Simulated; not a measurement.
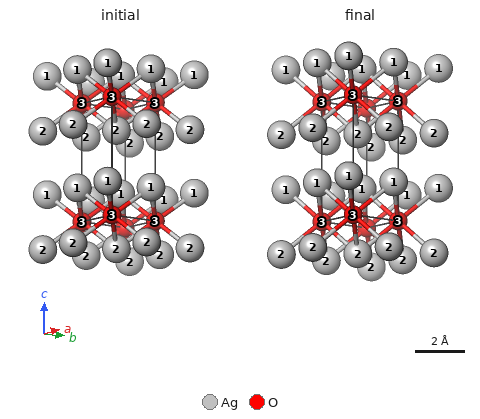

The structure of a crystal of Ag2O (built on the measured structure type) before (left) and after (right) a relaxation, at one scale.

The picture is a ball-and-stick view of the cell of the calculation, seen from a free direction.

The calculation used DFT, PBE, plane waves, PAW. (plane-wave cutoff 420 eV; k-point mesh 12 × 12 × 6; occupations fermi dirac; smearing width 0.02 eV; no spin polarisation; cell and atoms relaxed; force threshold 0.005 eV/Å)

What changed between the two?

Answer. The energy falls by 285 meV per atom in 5 accepted moves (7 points after the start). The largest force component goes from 3.5 to 0.0014 eV/Å. The pressure goes from 24.55 to 0.00 GPa. At 2 points the geometry stayed and the basis and grid were re-selected for the new cell (energy shift of 3.6 meV per atom at most each time). The largest moves relative to the cell, 0.19 Å, are those of Ag1 and Ag2. Ag1 goes along +c. O stays in place. The volume changes by +9.0 %, with a = b 3.072 → 3.188 Å (+3.8 %), c 4.941 → 5.002 Å (+1.2 %). Near-neighbour distances that change, for instance: Ag1–Ag2 3.041 → 2.803 Å, Ag1–O3 2.161 → 2.339 Å. Bond angles that change, for instance: Ag1–O3–Ag1 90.6° → 85.9°, O3–Ag1–O3 90.6° → 85.9°, Ag1–O3–Ag2 89.4° → 94.1°. The space group stays P-3m1 (No. 164). The run took roughly 30 core-seconds on a shared host.
